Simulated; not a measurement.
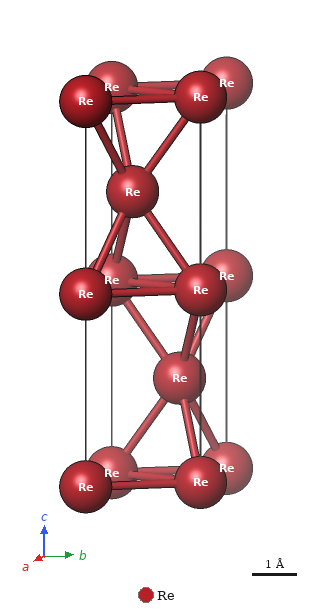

Reference structure: a crystal of Re (set up in P6_3/mmc). Style: ball-and-stick. Shown: the cell of the calculation, slightly off an axis.

Level of theory: DFT PBE, scalar-relativistic, plane waves, PAW. (plane-wave cutoff 420 eV; k-point mesh 18 × 18 × 6; occupations gaussian; smearing width 0.1 eV; no spin polarisation)

Now this is done to it. Every rhenium atom is replaced by molybdenum, which gives Mo. Cell and atoms are relaxed again (to zero pressure within 0.1 GPa, forces under 0.01 eV/Å).

Input
```yaml
crystal:
  lattice:
    - [2.8145256711, 0.0, 0.0]
    - [-1.4072628355, 2.4374507308, 0.0]
    - [0.0, 0.0, 9.0723962741]
  atoms:
    - { symbol: Mo, position: [0.0, 0.0, 0.0] }
    - { symbol: Mo, position: [0.3333333333, 0.6666666667, 0.25] }
    - { symbol: Mo, position: [0.0, 0.0, 0.5] }
    - { symbol: Mo, position: [0.6666666667, 0.3333333333, 0.75] }
basis:
  ecutwfc: 420
kpoints:
  mp_grid: { grid: [18, 18, 6] }
hamiltonian:
  xc: pbe
scf:
  occupations: { method: gaussian, width: 0.1 }
output:
  forces: true
  stress: true
  eigenvalues: true
relax:
  adjacent_minimum: "off"
  f_tol: 0.01
  max_steps: 60
  cell: { stress_tol: 0.1 }
```

Command:
```bash
dft run input.yaml --threads 1 --pin off --max-ram 2560MiB --backend cpu --events-out ev --progress --plain --runs-dir out
```

Predict the response.

The volume per atom goes from 14.94 to 16.08 Å³. The volume changes by +7.6 %, with a = b 2.777 → 2.769 Å (−0.3 %), c 8.951 → 9.688 Å (+8.2 %). The space group stays P6_3/mmc (No. 194).

The changed structure in the same view:

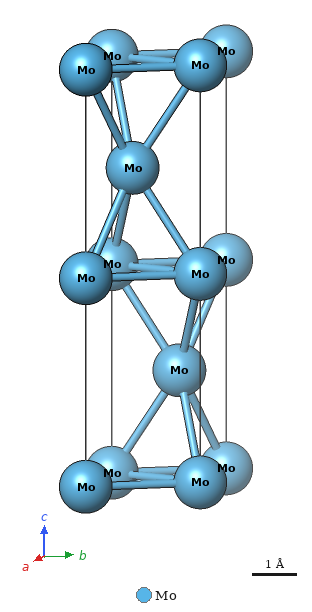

Run times: of two of the runs behind this (PBE cell relaxation; inputs of 4 atoms), the shorter took 87 s of wall time and the longer 2.6 min, on one thread of AMD EPYC 7R43 (Zen 3) or Arm Neoverse V1. The hosts were shared with other jobs. The program was a development build.
